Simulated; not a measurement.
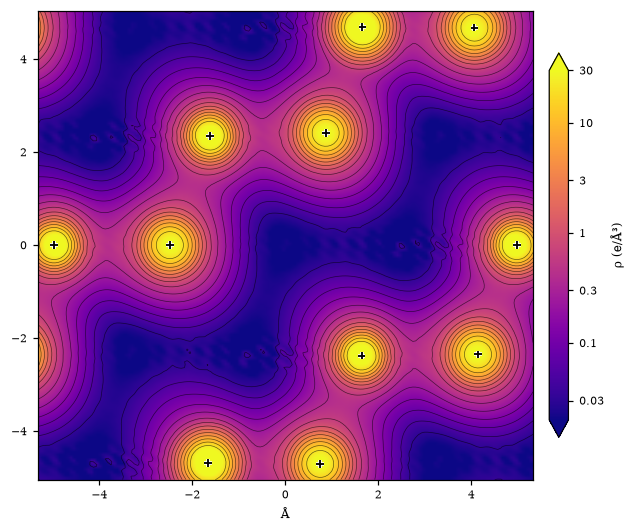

The valence electron density on a plane through atoms (crosses mark nuclei in the plane).

All numbers below come from DFT PBE, scalar-relativistic, plane waves, PAW.

Candidates:
A. Ru (slab), a = 5.44 Å, b = 5.44 Å, c = 21.30 Å, α = 90.00°, β = 90.00°, γ = 120.00°. Computed without spin polarisation.
B. Ga15CuAs16 (cell with a defect), a = 9.95 Å, b = 9.95 Å, c = 9.95 Å, α = 109.47°, β = 109.47°, γ = 109.47°. Spin-polarised.
C. Ga15IrO24 (cell with a defect), a = 7.64 Å, b = 7.76 Å, c = 8.52 Å, α = 72.52°, β = 75.43°, γ = 67.18°. Spin-polarised.

Question: Which candidate gave the map?

Answer: Candidate B: Ga15CuAs16 on the (101̄) plane of the calculation cell, which holds Cu, Ga and As. Cu–As (2.41 Å): ρ is about 0.46 e/Å³ halfway. Ga–As (2.49 Å): ρ at the midpoint is about 0.48 e/Å³, with its minimum of 0.42 e/Å³ about 1.1 Å from Ga.

Run times: 3 timed runs behind this (PBE relaxation; inputs of 12 to 40 atoms) took 73 s to 6.3 min of wall time each, on 2 to 8 threads of various Arm Neoverse and Intel Xeon processors. The hosts were shared with other jobs. The program was a development build.
